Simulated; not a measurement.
# Calculations on Ga16CN15

Part 1: Relaxation

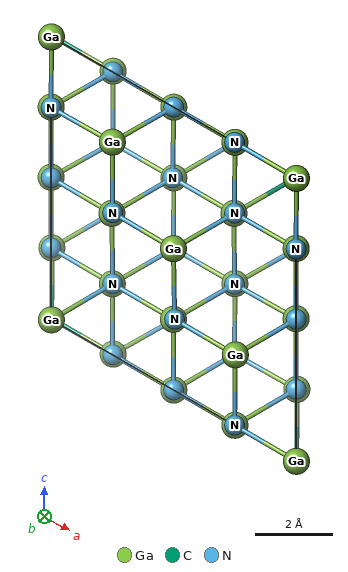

A defect cell of composition Ga$_{16}$CN$_{15}$ (cell charge +1), before the relaxation. A ball-and-stick model of the cell of the calculation, seen along the b axis.

Case: C on a N site (c), charge +1, atoms relaxed at the host's cell.

Theory: DFT PBE, scalar-relativistic, plane waves, PAW.

Input
```yaml
crystal:
  lattice:
    - [-4.5484769843, -4.5484769843, 4.5484769843]
    - [4.5484769843, 4.5484769843, 4.5484769843]
    - [-4.5484769843, 4.5484769843, -4.5484769843]
  atoms:
    - { symbol: Ga, position: [0.7468551485, 0.4957218742, 0.7477637327] }
    - { symbol: Ga, position: [0.0006411547, 0.500339815, 0.5023994742] }
    - { symbol: Ga, position: [0.7507205849, 0.7505348058, 0.5015064689] }
    - { symbol: Ga, position: [0.2505309612, 0.5011942282, 0.2506420854] }
    - { symbol: Ga, position: [0.0037533391, 0.7527872243, 0.254263979] }
    - { symbol: Ga, position: [0.7524704767, 0.0004071269, 0.2506349482] }
    - { symbol: Ga, position: [0.5014063968, 0.500320258, 0.0004452346] }
    - { symbol: Ga, position: [0.2537292582, 0.75122603, 0.0038014521] }
    - { symbol: Ga, position: [0.0017876951, 0.0039899578, -0.001125842] }
    - { symbol: Ga, position: [0.750733477, 0.2512977704, 0.0007601403] }
    - { symbol: Ga, position: [0.5013838495, 0.7502197252, 0.7505269312] }
    - { symbol: Ga, position: [0.2505267603, 0.0004206255, 0.7514254209] }
    - { symbol: Ga, position: [0.0006533217, 0.2521875134, 0.7505691025] }
    - { symbol: Ga, position: [0.4998548041, -0.0004493498, 0.4996663264] }
    - { symbol: Ga, position: [0.2487952233, 0.2485644682, 0.4988028334] }
    - { symbol: Ga, position: [0.499867716, 0.2494367651, 0.2497670082] }
    - { symbol: C, position: [0.0031065802, 0.7517172206, 0.0039847997] }
    - { symbol: "N", position: [0.2520239468, 0.7507252596, 0.749915993] }
    - { symbol: "N", position: [0.0006281781, 0.0025243274, 0.7486748457] }
    - { symbol: "N", position: [0.50063677, 0.7503763622, 0.5005975301] }
    - { symbol: "N", position: [0.2516593, 0.0010451455, 0.5026569376] }
    - { symbol: "N", position: [0.0006398765, 0.2503745768, 0.5005991127] }
    - { symbol: "N", position: [0.7496076098, 0.7500222351, 0.2516369618] }
    - { symbol: "N", position: [0.5047261315, 0.0023036057, 0.2525299075] }
    - { symbol: "N", position: [0.2516567084, 0.2524030089, 0.2512641698] }
    - { symbol: "N", position: [0.0006402341, 0.4984455268, 0.2527539223] }
    - { symbol: "N", position: [0.7496127429, 0.0014014395, 0.000241] }
    - { symbol: "N", position: [0.500637983, 0.2503747679, 0.0005958348] }
    - { symbol: "N", position: [0.2520321363, 0.4997021469, 0.0009517932] }
    - { symbol: "N", position: [0.7492758308, 0.2483496274, 0.7495876492] }
    - { symbol: "N", position: [0.4965699789, 0.4982306002, 0.74844543] }
    - { symbol: "N", position: [0.7492578225, 0.4993524192, 0.4985514582] }
  host:
    lattice:
      - [0.0, 2.2742384922, 2.2742384922]
      - [2.2742384922, 0.0, 2.2742384922]
      - [2.2742384922, 2.2742384922, 0.0]
    atoms:
      - { symbol: Ga, position: [0.0, 0.0, 0.0] }
      - { symbol: "N", position: [0.75, 0.75, 0.75] }
total_charge: 1
basis:
  ecutwfc: 420
  xc_grid: 2
kpoints:
  mp_grid: { grid: [2, 2, 2], shift: [0.5, 0.5, 0.5] }
hamiltonian:
  xc: pbe
scf:
  occupations: { method: gaussian, width: 0.01 }
output:
  forces: true
  stress: false
  eigenvalues: true
  charged_corrections:
    defect_position: [0.0, 0.75, 0.0]
    epsilon: [[10.9988, 0.0, 0.0], [0.0, 10.9988, 0.0], [0.0, 0.0, 10.9988]]
relax:
  adjacent_minimum: "off"
  f_tol: 0.025
  max_steps: 45
```

Command:
```bash
dft run input.yaml --threads 4 --pin off --max-ram 10240MiB --backend cpu --events-out ev --progress --plain --runs-dir out
```

### What does the optimiser find from here?

The energy falls by 28.4 meV per cell of the calculation in 2 accepted moves (3 points after the start). The largest force component goes from 0.56 to 0.009 eV/Å. 1 step only repeated the SCF at the same geometry. The largest moves, 0.030 Å, are those of Ga5 and Ga8. Ga5 goes along [−2 −2 1]. By element the largest moves are Ga 0.030 Å, C 0.021 Å, N 0.010 Å. The cell stays as it was. Near-neighbour distances that change, for instance: Ga5–C17 1.967 → 2.005 Å, Ga8–C17 1.976 → 2.006 Å, Ga5–N23 1.988 → 1.972 Å, Ga1–C17 2.018 → 2.006 Å. The run took 62 s on 4 threads of Arm Neoverse V1 (shared host), peak memory 1.5 GiB.

History of the run:

```
step  E − E(0), meV/atom  largest force component, eV/Å                         note
   0                0.00                         0.5556                             
   1               -0.61                         0.2997                             
   2               -0.89                         0.0101                             
   3               -0.89                         0.0090  same geometry, SCF repeated
```

Limits of the set-up: the k-point mesh may be coarse for a cell with partly filled bands; the periodic images lie only 7.9 Å apart, so the values are limited by the cell's size; the cell is charged, on a uniform background, and energies carry no finite-size correction.

Part 2: Relaxation

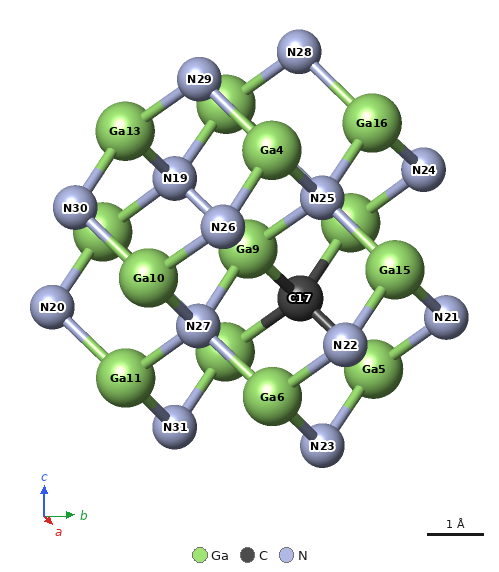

A defect cell of composition Ga16CN15 (cell charge −1), before the relaxation. A ball-and-stick model of the atoms within 4.2 Å of the atom that moves most (axes of the larger cell on standard axes (2 times the calculation's cell)), seen slightly off an axis.

Case: C on a N site (c), charge -1, atoms relaxed at the host's cell.

These are results of an electronic-structure code, DFT PBE, scalar-relativistic, plane waves, PAW, not measurements.

Input file:
```yaml
crystal:
  lattice:
    - [-4.5484769843, -4.5484769843, 4.5484769843]
    - [4.5484769843, 4.5484769843, 4.5484769843]
    - [-4.5484769843, 4.5484769843, -4.5484769843]
  atoms:
    - { symbol: Ga, position: [0.7468551485, 0.4957218742, 0.7477637327] }
    - { symbol: Ga, position: [0.0006411547, 0.500339815, 0.5023994742] }
    - { symbol: Ga, position: [0.7507205849, 0.7505348058, 0.5015064689] }
    - { symbol: Ga, position: [0.2505309612, 0.5011942282, 0.2506420854] }
    - { symbol: Ga, position: [0.0037533391, 0.7527872243, 0.254263979] }
    - { symbol: Ga, position: [0.7524704767, 0.0004071269, 0.2506349482] }
    - { symbol: Ga, position: [0.5014063968, 0.500320258, 0.0004452346] }
    - { symbol: Ga, position: [0.2537292582, 0.75122603, 0.0038014521] }
    - { symbol: Ga, position: [0.0017876951, 0.0039899578, -0.001125842] }
    - { symbol: Ga, position: [0.750733477, 0.2512977704, 0.0007601403] }
    - { symbol: Ga, position: [0.5013838495, 0.7502197252, 0.7505269312] }
    - { symbol: Ga, position: [0.2505267603, 0.0004206255, 0.7514254209] }
    - { symbol: Ga, position: [0.0006533217, 0.2521875134, 0.7505691025] }
    - { symbol: Ga, position: [0.4998548041, -0.0004493498, 0.4996663264] }
    - { symbol: Ga, position: [0.2487952233, 0.2485644682, 0.4988028334] }
    - { symbol: Ga, position: [0.499867716, 0.2494367651, 0.2497670082] }
    - { symbol: C, position: [0.0031065802, 0.7517172206, 0.0039847997] }
    - { symbol: "N", position: [0.2520239468, 0.7507252596, 0.749915993] }
    - { symbol: "N", position: [0.0006281781, 0.0025243274, 0.7486748457] }
    - { symbol: "N", position: [0.50063677, 0.7503763622, 0.5005975301] }
    - { symbol: "N", position: [0.2516593, 0.0010451455, 0.5026569376] }
    - { symbol: "N", position: [0.0006398765, 0.2503745768, 0.5005991127] }
    - { symbol: "N", position: [0.7496076098, 0.7500222351, 0.2516369618] }
    - { symbol: "N", position: [0.5047261315, 0.0023036057, 0.2525299075] }
    - { symbol: "N", position: [0.2516567084, 0.2524030089, 0.2512641698] }
    - { symbol: "N", position: [0.0006402341, 0.4984455268, 0.2527539223] }
    - { symbol: "N", position: [0.7496127429, 0.0014014395, 0.000241] }
    - { symbol: "N", position: [0.500637983, 0.2503747679, 0.0005958348] }
    - { symbol: "N", position: [0.2520321363, 0.4997021469, 0.0009517932] }
    - { symbol: "N", position: [0.7492758308, 0.2483496274, 0.7495876492] }
    - { symbol: "N", position: [0.4965699789, 0.4982306002, 0.74844543] }
    - { symbol: "N", position: [0.7492578225, 0.4993524192, 0.4985514582] }
  host:
    lattice:
      - [0.0, 2.2742384922, 2.2742384922]
      - [2.2742384922, 0.0, 2.2742384922]
      - [2.2742384922, 2.2742384922, 0.0]
    atoms:
      - { symbol: Ga, position: [0.0, 0.0, 0.0] }
      - { symbol: "N", position: [0.75, 0.75, 0.75] }
total_charge: -1
basis:
  ecutwfc: 420
  xc_grid: 2
kpoints:
  mp_grid: { grid: [2, 2, 2], shift: [0.5, 0.5, 0.5] }
hamiltonian:
  xc: pbe
scf:
  occupations: { method: gaussian, width: 0.01 }
output:
  forces: true
  stress: false
  eigenvalues: true
  charged_corrections:
    defect_position: [0.0, 0.75, 0.0]
    epsilon: [[10.9988, 0.0, 0.0], [0.0, 10.9988, 0.0], [0.0, 0.0, 10.9988]]
relax:
  adjacent_minimum: "off"
  f_tol: 0.025
  max_steps: 45
```

Command:
```bash
dft run input.yaml --threads 4 --pin off --max-ram 10240MiB --backend cpu --events-out ev --progress --plain --runs-dir out
```

> What does the optimiser find from here?

After 2 accepted moves (3 points after the start) the energy has fallen by 0.142 eV per cell of the calculation. The largest force component goes from 0.93 to 0.0054 eV/Å. 1 step only repeated the SCF at the same geometry. The largest move is that of Ga9, 0.058 Å along [−1 2 −3]. By element the largest moves are Ga 0.058 Å, C 0.022 Å, N 0.010 Å. The cell stays as it was. Some distances before and after: Ga1–C17 2.018 → 1.945 Å, Ga9–C17 2.005 → 1.945 Å, Ga5–N21 1.955 → 1.994 Å, Ga8–C17 1.976 → 1.945 Å. Bond angles that change, for instance: C17–Ga9–N25 108.2° → 110.6°, N19–Ga9–N25 110.5° → 108.3°.

The end point in the same view:

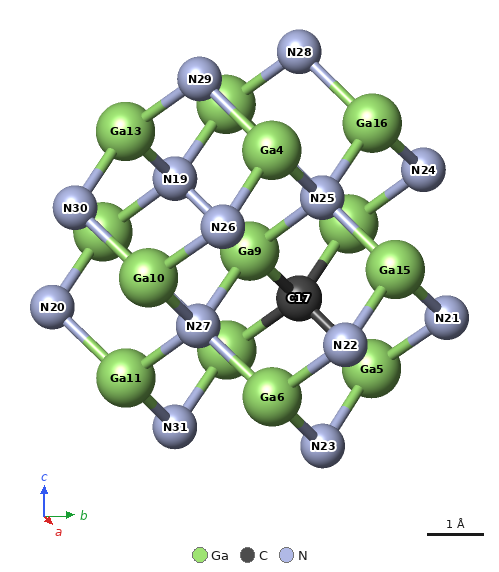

Limits of the set-up: the periodic images lie only 7.9 Å apart, so the values are limited by the cell's size; the cell is charged, on a uniform background, and energies carry no finite-size correction.

Part 3: Defect

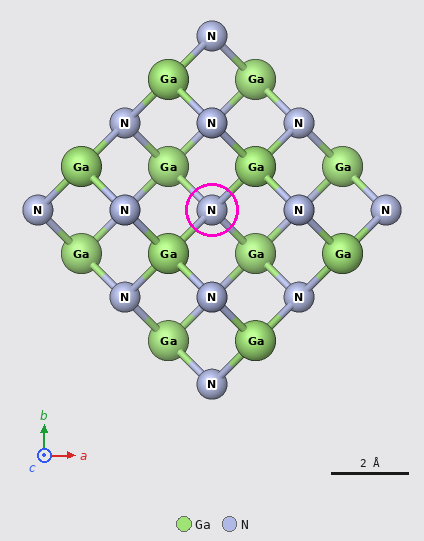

Perfect GaN. Style: ball-and-stick. Shown: the atoms within 4.6 Å of one point, in a slice 5.0 Å thick across the line of sight, along the c axis.

All numbers below come from an electronic-structure code, DFT PBE, scalar-relativistic, plane waves, PAW. Set-up: plane-wave cutoff 420 eV; k-point mesh 2 × 2 × 2; occupations gaussian; smearing width 0.01 eV; mesh shifted by (0.5, 0.5, 0.5); no spin polarisation. The cell is small and the k-mesh coarse, so the numbers are rough. A uniform background neutralises the charged cell. The axes drawn are those of the host's conventional cell.

A nitrogen atom is replaced by carbon at the ringed place, in charge state −1. The supercell has 32 sites, and the atoms are relaxed at the host's cell.

Question: How do the neighbours respond?

Answer: In the host the N atom has 4 Ga at 1.97 Å; the C atom ends with 4 Ga at 1.94 Å.

The relaxed defect, seen from the same direction:

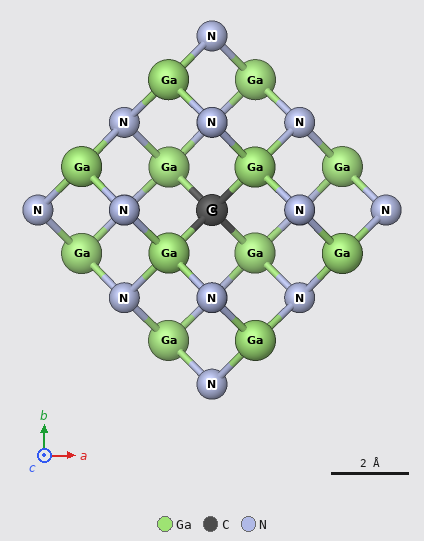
